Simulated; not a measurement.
# AlNi: 5 runs along one coordinate

System: AlNi (2 atoms in the cell).
Method: DFT PBEsol, scalar-relativistic, plane waves, PAW, PAW set soft_1, no spin polarisation.

The 5 runs differ only in the geometry, by a shift of atoms along one path in a fixed cell. The shift s is measured from run 3: Al1 moves along the Cartesian direction (0.71, 0.71, 0.00), and Ni2 with it in fixed proportion. The structure derives from an entry of the Crystallography Open Database.

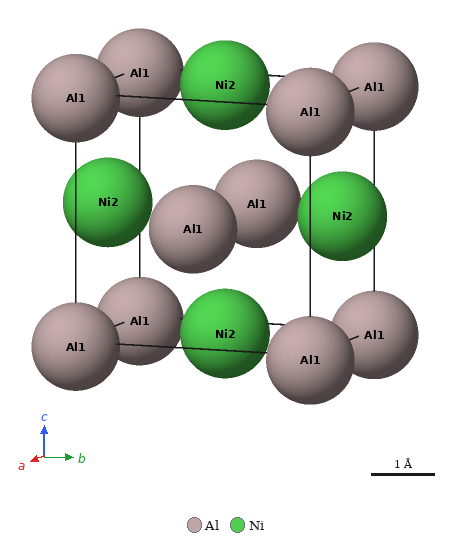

Figure 1. The structure of run 3 (spheres-only view of the cell 2 times as large as that of the calculation, set on its symmetry axes, seen slightly off an axis; atoms are numbered from 1 in the order of the input).

### Input of run 3
```yaml
crystal:
  lattice:
    - [2.8618233745, 0.0, 0.0]
    - [0.0, 2.8618233745, 0.0]
    - [0.0, 0.0, 2.8618233745]
  atoms:
    - { symbol: Al, position: [-0.0199173717, -0.0199173717, 0.0] }
    - { symbol: Ni, position: [0.5091560777, 0.5091560777, 0.5] }
basis:
  ecutwfc: 520.0
kpoints:
  mp_grid: { grid: [16, 16, 16] }
hamiltonian:
  xc: pbesol
  pseudopotentials: { kind: paw, paw: { folder: soft_1 } }
scf:
  occupations: { method: gaussian, width: 0.15 }
output:
  forces: true
  stress: true
  eigenvalues: true
```

Command:
```bash
dft run input.yaml --threads 2 --pin off --max-ram 4096MiB --backend cpu --events-out ev --progress --plain --runs-dir out
```

Lattice vectors (Å) and fractional positions of run 3:
```
   2.861823    0.000000    0.000000
   0.000000    2.861823    0.000000
   0.000000    0.000000    2.861823
Al -0.019917 -0.019917  0.000000
Ni  0.509156  0.509156  0.500000
```

Run 4 differs from it as follows:
```diff
-    - { symbol: Al, position: [-0.0199173717, -0.0199173717, 0.0] }
-    - { symbol: Ni, position: [0.5091560777, 0.5091560777, 0.5] }
+    - { symbol: Al, position: [-0.0132782478, -0.0132782478, 0.0] }
+    - { symbol: Ni, position: [0.5061040518, 0.5061040518, 0.5] }
```

### Results, with one run withheld

```csv
run,shift s of Al1 (Å),"free energy per atom, from the lowest run given (meV)",pressure (GPa),force along the path (eV/Å)
1,−0.0537,59.23,2.72,1.892
2,−0.0269,36.60,1.74,1.481
3,0.0000,19.35,0.98,1.091
4,0.0269,?,?,?
5,0.0537,0.00,0.12,0.356
```

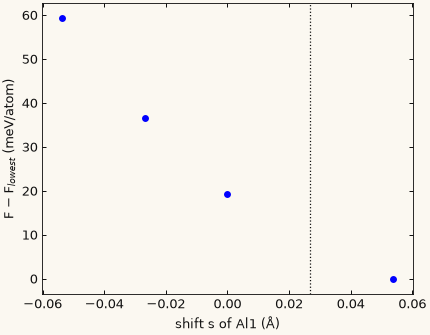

Figure 2. Free energy per atom of the runs given; the dotted line marks run 4.

Fit the runs given and predict run 4.

A quadratic polynomial in the coordinate, fitted to the 4 runs given, misses them by at most 0.09 meV per atom. With x = s + 0.0067, it reads F = 23.133 − 599.02 x + 3579.9 x² (meV per atom). At run 4 it gives 7.05 meV per atom, and the run itself gives 7.21. The slope of the fit gives a force −dF/ds of 0.717 eV/Å along the path (summed over the atoms that move), and the printed forces give 0.718 eV/Å. The fit has no minimum inside this range.

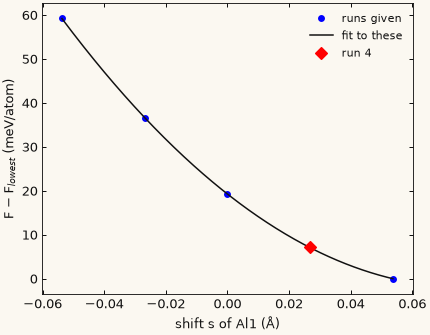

Figure 3. The fit and the withheld run.

### Output, shortened to warnings, some set-up lines, iterations and results (run 4)
```
Warning: [file] the record states the generating functional pbe (its physics header spells it `PBE`), which answers neither for hamiltonian.xc's functional nor for the pbesol family's — results may be inconsistent (PPs are generated against a specific XC)
Warning: [file] the record states the generating functional pbe (its physics header spells it `PBE`), which answers neither for hamiltonian.xc's functional nor for the pbesol family's — results may be inconsistent (PPs are generated against a specific XC)
Basis set: ecut = 520 eV, 619 PW (Γ), exchange–correlation on 48×48×48 points (8 copies of the dense FFT grid, shifted against one another)
Symmetry: 4 space group operations
k-points: 657 of 4096 (time reversal used)
Initial density: superposition of atomic densities (chi_scale 0.1, normalization cell, long waves kept (reshape's long-wave potential 0.00 eV rms))
[...]
SCF iter   1: F=—  HF=-6331.223721 eV  |F-HF|=—  |Δ(HF+E_count)|=         —  Δρ=7.73e-2  dr2=1.43e0  ethr=3.10e-3  ⟨swp⟩=4.2  Hψ=43959  notcnv=0
SCF iter   2: F=—  HF=-6331.071167 eV  |F-HF|=—  |Δ(HF+E_count)|=   1.53e-1  Δρ=5.80e-2  dr2=8.58e-1  ethr=3.10e-3  ⟨swp⟩=2.0  Hψ=17767  notcnv=0  defer=200
SCF iter   3: F=—  HF=-6330.879889 eV  |F-HF|=—  |Δ(HF+E_count)|=   1.91e-1  Δρ=2.19e-2  dr2=1.03e-1  ethr=3.10e-3  ⟨swp⟩=2.0  Hψ=12615  notcnv=0  defer=200
SCF iter   4: F=—  HF=-6330.861921 eV  |F-HF|=—  |Δ(HF+E_count)|=   1.80e-2  Δρ=5.47e-3  dr2=3.92e-3  ethr=4.88e-4  ⟨swp⟩=2.1  Hψ=17512  notcnv=0  defer=188
SCF iter   5: F=—  HF=-6330.861819 eV  |F-HF|=—  |Δ(HF+E_count)|=   1.02e-4  Δρ=8.06e-4  dr2=7.40e-5  ethr=1.87e-5  ⟨swp⟩=2.4  Hψ=13687  notcnv=0  defer=184
SCF iter   6: F=—  HF=-6330.861771 eV  |F-HF|=—  |Δ(HF+E_count)|=   4.79e-5  Δρ=1.95e-4  dr2=6.67e-6  ethr=3.53e-7  ⟨swp⟩=2.3  Hψ=16346  notcnv=0  defer=184
SCF iter   7: F=—  HF=-6330.861770 eV  |F-HF|=—  |Δ(HF+E_count)|=   3.76e-7  Δρ=4.02e-5  dr2=3.21e-7  ethr=3.18e-8  ⟨swp⟩=2.1  Hψ=13283  notcnv=0  defer=184
SCF iter   8: F=-6330.861770 eV  HF=-6330.861770 eV  |F-HF|=2.78e-9  |Δ(HF+E_count)|=   4.31e-8  Δρ=3.66e-6  dr2=2.20e-9  ethr=4.76e-10  ⟨swp⟩=6.1  Hψ=44502  notcnv=0
SCF 1 converged in 8 iterations: F = -6330.861770 eV  dr2 = 2.20e-9
SCF converged after 8 iterations
Free energy (F): -6330.861770 eV
Harris-Foulkes:  -6330.861770 eV  (|F-HF|=2.78e-9)
Internal energy: -6330.853198 eV  (E = F + TS)
E sigma→0 (E₀):  -6330.857484 eV
Entropy (-TS):   -0.008572 eV (-4.286 meV/atom)
Fermi energy:    14.082030 eV
--- Per-component energies (eV) ---
  E_band       = -333.932974
  E_kinetic    = 369.064860
  E_local      = -3720.006949  (includes V_loc(G=0)·N_el)
  E_nonlocal   = -104.894916
  E_hartree    = 1952.292039
  E_xc         = -151.733365
  E_vxc        = -177.548549  (∫ρ·V_xc dr)
  E_paw        = -2081.332948  (= ΣΔE_a)
  E_vpaw       = -605.128287  (= ΣTr[D̂ρ^β])
  E_aug_tail   = 0.000412  (compensation charges beyond the density's cutoff)
  E_ewald      = -2594.458759
  E_core_change = 0.216428  (= ΣΔE_core)
  E_smearing   = -0.008572  (= −TS)
  E_closure    = -0.000000  (closes the sum)
  Σ components = -6330.861770   (vs F -6330.861770, Δ=0.00e0)
--- Forces (eV/Å), atoms counted from 1 ---
  atom   1  Al     0.34787046     0.34787046     0.00000000
  atom   2  Ni    -0.34787311    -0.34787311     0.00000000
  max |Σ_I F_I| component: 2.65e-6 eV/Å
--- Stress (GPa, compression-positive) ---
        0.388724       0.468864       0.000000
        0.468864       0.388724       0.000000
        0.000000       0.000000       0.554646
  P = ⅓ Tr σ = 0.4440 GPa (4.440 kbar)
```

Warnings of the run: the PAW datasets were made with another functional. The run has no spin polarisation, so a magnetic state may lie lower.

Time and hardware: 5 timed runs behind this (PBEsol single point; inputs of 2 atoms) took 27 s of wall time each, on 2 threads of Arm Neoverse N1. The hosts were shared, so the times are rough. The program was a development build.
